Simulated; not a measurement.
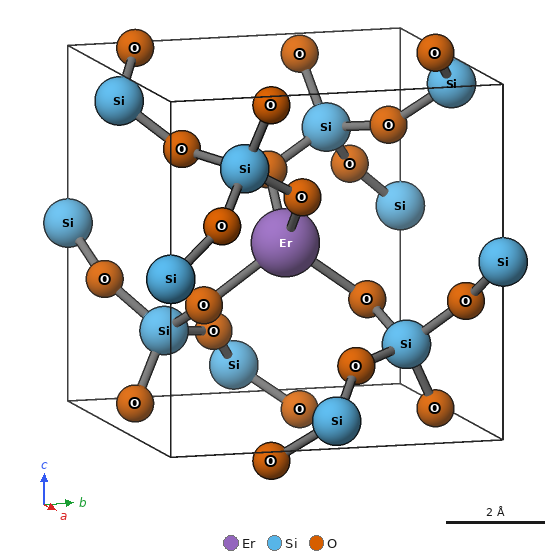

A ball-and-stick rendering, viewed slightly off an axis. One supercell is outlined, and atoms on its boundary appear in each equivalent place. The host is SiO₂, in a cell of 24 sites, and the cell is neutral.

**Which defect is modelled here, and what are its neighbours?**

Erbium on a silicon site (a substitutional impurity). It is bonded to four O in a tetrahedral arrangement at about 2.1 Å.

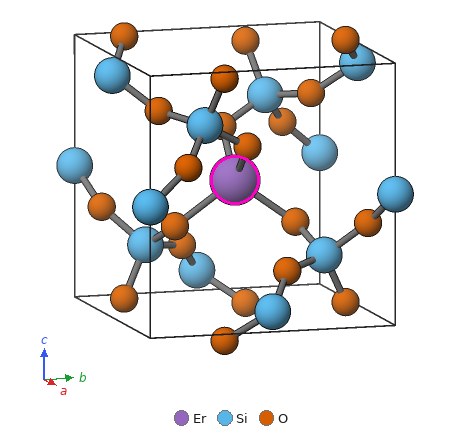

The same cell with a ring at the defect's site.

The atoms were relaxed in the host's cell with the program, DFT PBE+U, scalar-relativistic, plane waves, PAW.

Timing: the PBE+U relaxation behind this took 4.7 min on 8 threads of Intel Xeon Platinum 8488C (Sapphire Rapids). Shared machine; development build.
